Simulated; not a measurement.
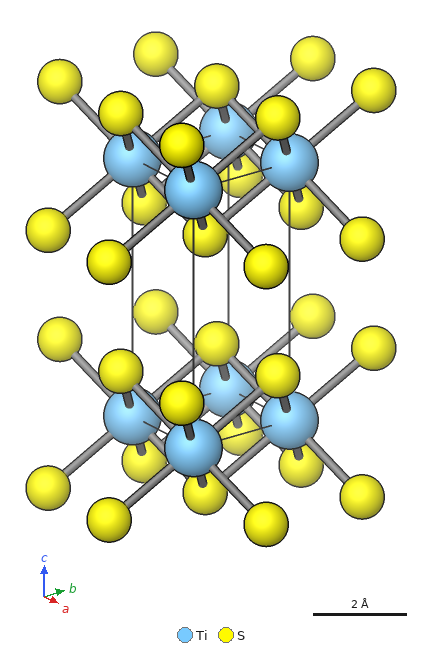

The starting point is crystalline TiS₂ (set up in P-3m1). Style: ball-and-stick. Shown: the cell of the calculation, slightly off an axis.

These are results of DFT, PBEsol, all-electron PAW with datasets made for the crystal, scalar-relativistic, not measurements. Set-up: plane-wave cutoff 300 eV; k-point mesh 14 × 14 × 7; occupations fermi dirac; smearing width 0.05 eV; no spin polarisation.

Change: All lengths are scaled by −0.3 % (volume −1.0 %), the atoms keeping their fractional coordinates. No relaxation follows.

What does the calculation give for the changed structure?

Answer. Energy change: −3.7 meV per atom. The pressure goes from −3.5 to −2.6 GPa. The principal stresses (compression positive) are −1.7 GPa along c and −3.1 GPa across it. The largest forces, 0.18 eV/Å, act on 2 S atoms of the calculation's cell. Among the bonded contacts that change: S–Ti 2.431 → 2.422 Å. The space group stays P-3m1 (No. 164).

Limits of the set-up: layers or molecules are held without a dispersion correction, so any spacing between them is unreliable.

Of two timed runs behind this (inputs of 3 atoms), the shorter needed 23 s of wall time and the longer 29 s, on one thread of Intel Xeon Platinum 8488C (Sapphire Rapids). The hosts were shared with other jobs. The program was a development build.
